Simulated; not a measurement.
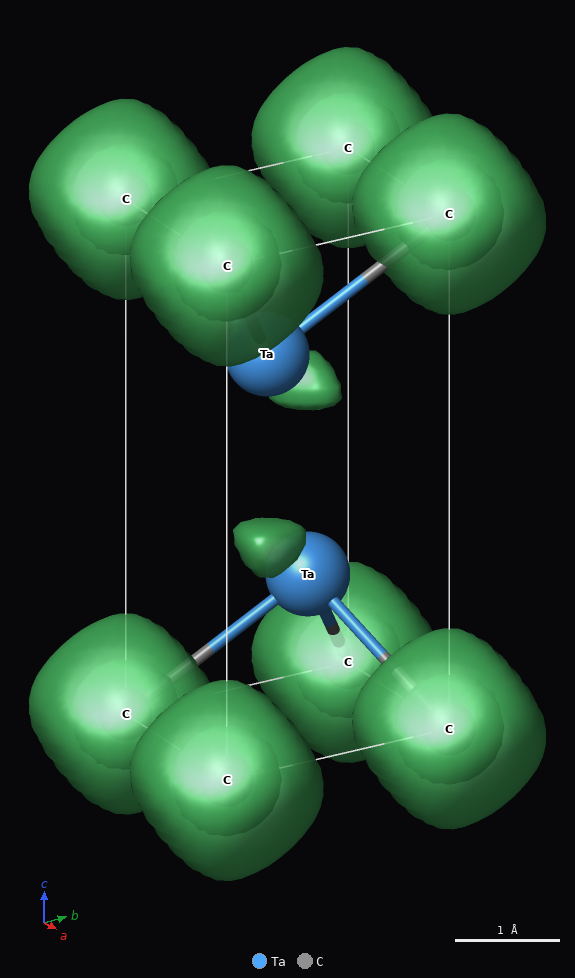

The picture shows: Ta2C. Isosurface of the electron localisation function at 0.7 (green), seen slightly off an axis. Only the valence region is drawn (cores and ρ < 0.01 e/Å³ removed). Sticks mark near contacts.

Space group P-3m1; changed on purpose from its base cell (equal strain along all axes, cell held, atoms relaxed: +3.0 %); computed pressure about −20 GPa in this cell.

Theory: DFT r2SCAN, scalar-relativistic, plane waves, PAW.

In a PAW calculation such maps are meaningful between the atoms, not at the nuclei.

```
CELL_PARAMETERS angstrom
3.20347 0.00000 0.00000
-1.60173 2.77429 0.00000
0.00000 0.00000 5.09057
ATOMIC_POSITIONS crystal
Ta 0.33333 0.66667 0.24811
Ta 0.66667 0.33333 0.75189
C 0.00000 0.00000 0.00000
```

**What do the ELF domains correspond to?**

At this value the surface marks out one region wrapped around C (its valence shell) and two pockets between the atoms, centred on no nucleus (multi-centre or interstitial), counted in one cell of 3 atoms. Regions shared between cells count once.

Values along some short contacts:
Ta–C (2.24 Å): the ELF peaks at about 0.80 in the valence shell of C, 0.7 Å from its nucleus, and is about 0.25 at the midpoint.

The r2SCAN relaxation behind this (3 atoms in its input) took 2.6 min (wall time) on one thread of Arm Neoverse V1, with a peak memory of 0.77 GiB. The command was `dft run input.yaml --threads 1 --pin off --max-ram 2560MiB --backend cpu --events-out ev --progress --plain --runs-dir out`. The host was shared with other jobs. The program was a development build.
